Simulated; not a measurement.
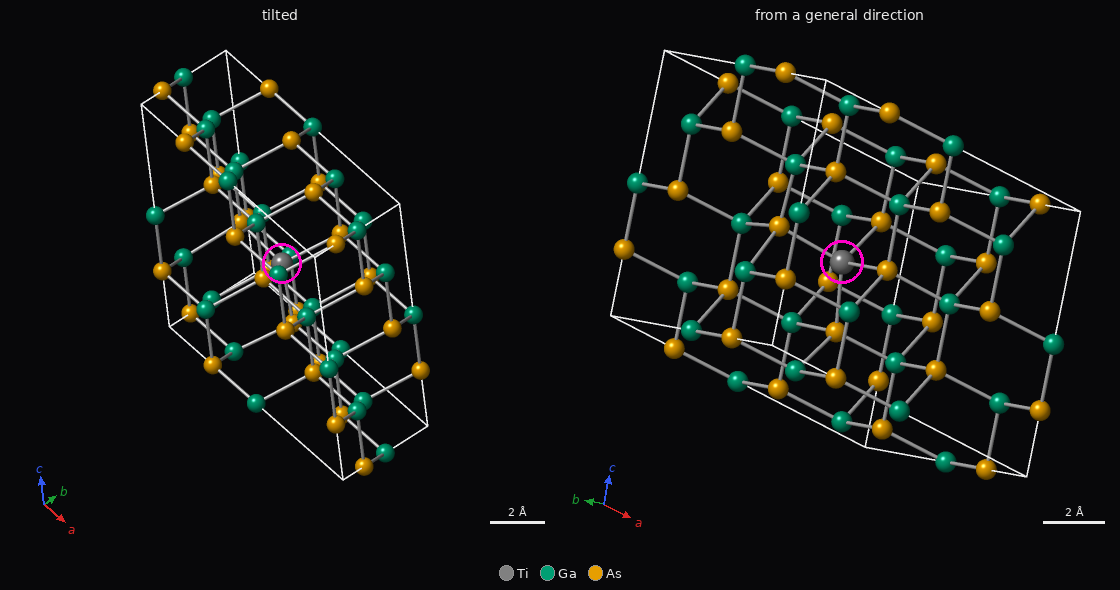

Structure drawing (ball-and-stick), viewed slightly off an axis and from a general direction. The lines enclose the supercell; boundary atoms appear with their images. The host is GaAs, in a cell of 32 sites, and the cell is neutral. A ring marks the defect's site.

### What imperfection does the supercell contain?

Titanium on a gallium site (a substitutional impurity). It is bonded to four As in a distorted tetrahedral arrangement at about 2.5 Å.

The initial geometry was a structure listed in the Materials Project, repeated into a supercell with a point defect put in. Earlier steps of the study may have refined or changed the cell and positions. It was set up as input for a calculation with the program.

Run time: the PBEsol relaxation behind this was stopped at its time limit after 41 min of wall time on 4 threads of Arm Neoverse V1. Shared machine; development build.
